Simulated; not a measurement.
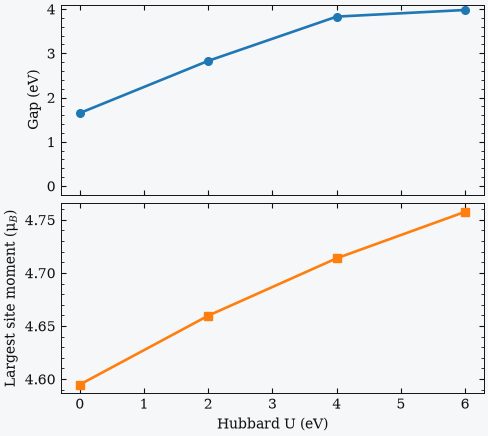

Band gap on the k mesh and largest site moment against U.

System: MnCl2, space group R-3m, 3 atoms in the primitive cell; a = 3.686 Å, c = 17.470 Å (hexagonal axes). A Hubbard U on Mn d is varied; the state is ferromagnetic throughout. PBEsol, all-electron LAPW, collinear spin, no spin-orbit coupling, 9×9×9 k mesh, Fermi-Dirac smearing of 0.08 eV.

Q: What does U do to the gap and the moment?

A: The gap goes from 1.65 eV at U = 0 eV to 3.98 eV at U = 6 eV. For each eV of U it grows by 0.59 eV at first and by 0.07 eV at the end. The largest site moment rises from 4.59 to 4.76 μB.

| U (eV) | gap (eV) | moment (μB) |
| --- | --- | --- |
| 0 | 1.65 | 4.59 |
| 2 | 2.83 | 4.66 |
| 4 | 3.83 | 4.71 |
| 6 | 3.98 | 4.76 |

The magnetic state is the one that this start led to; another may lie lower. LDA, GGA and most meta-GGA functionals understate gaps. The size of a U depends on the program's projectors, so values don't carry over to other programs.

Cost: 4 timed runs behind this (inputs of 3 atoms) took 46 to 62 s of wall time each, on 2 threads of Intel Xeon Platinum 8488C (Sapphire Rapids). The hosts were shared, and the program was a development build.
